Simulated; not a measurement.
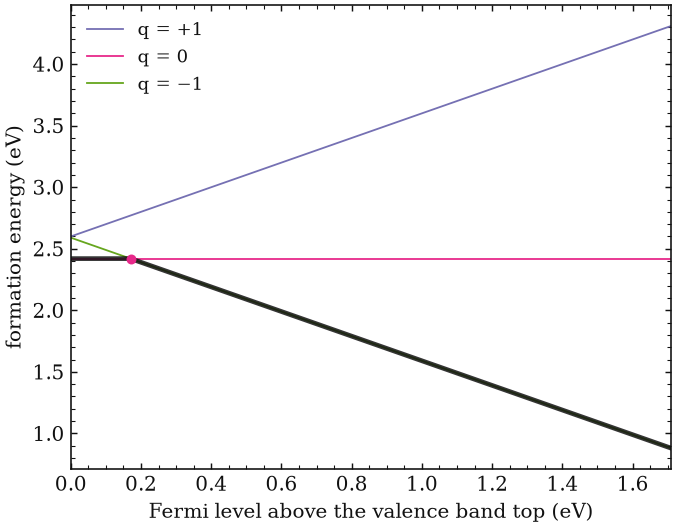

Caption: Formation energy of each charge state against the Fermi level for substitution (removed Ga, added Zn) in GaN. The thick line follows the lowest charge state; the axis spans the host's computed gap.

The stable charge changes at 0.17 eV (0/−1) above the valence band top. Of the charges run, the lowest is 0 at the valence band top, −1 at mid-gap and −1 at the conduction band bottom, 1.71 eV higher. With the Fermi level at mid-gap the formation energy is 1.7 eV against the elements' standard states.

Computed with an electronic-structure code: charge states of a point defect in a periodic supercell, each relaxed, energies over the elements' standard states with the Fermi level at the host's valence band top, point-charge and potential alignment terms added, no band filling term, levels over that top; plane waves with PAW datasets; energies extrapolated to zero smearing. Level: PBE, allowed.

host atoms in supercell 48; wave cutoff 420 eV; k mesh 2×2×2; occupations Gaussian; smearing width 0.01 eV; k shift (0.5, 0.5, 0.5) (mesh steps); start displacement 0 Å; defect kind substitution; removed element Ga; added element Zn; defect place (0.6667, 0.3333, 0.4991) (fraction of the host cell vector); host gap 1.71 eV; static dielectric xx yy zz (10.49, 10.49, 11.69).

Cell as given: a = 3.218 Å, b = 3.218 Å, c = 5.243 Å, α = 90.00°, β = 90.00°, γ = 120.00°; 4 atoms.

Limits of the calculation: charged cell in a neutralising background; coarse k mesh; narrow smearing for a metal; small supercell; symmetry that the supercell leaves at the site kept.

Wall-clock times with 48 atoms in the input: PBE single point, 13 s; PBE relaxation (3 runs), 1.7 to 4.2 min each. They ran on 4 threads of Arm Neoverse V1. Launch command: `dft run input.yaml --threads 4 --pin off --max-ram 6144MiB --backend cpu --events-out ev --progress --plain --runs-dir out`. This isn't a like-for-like benchmark. The machines were shared, and the program was a development build.
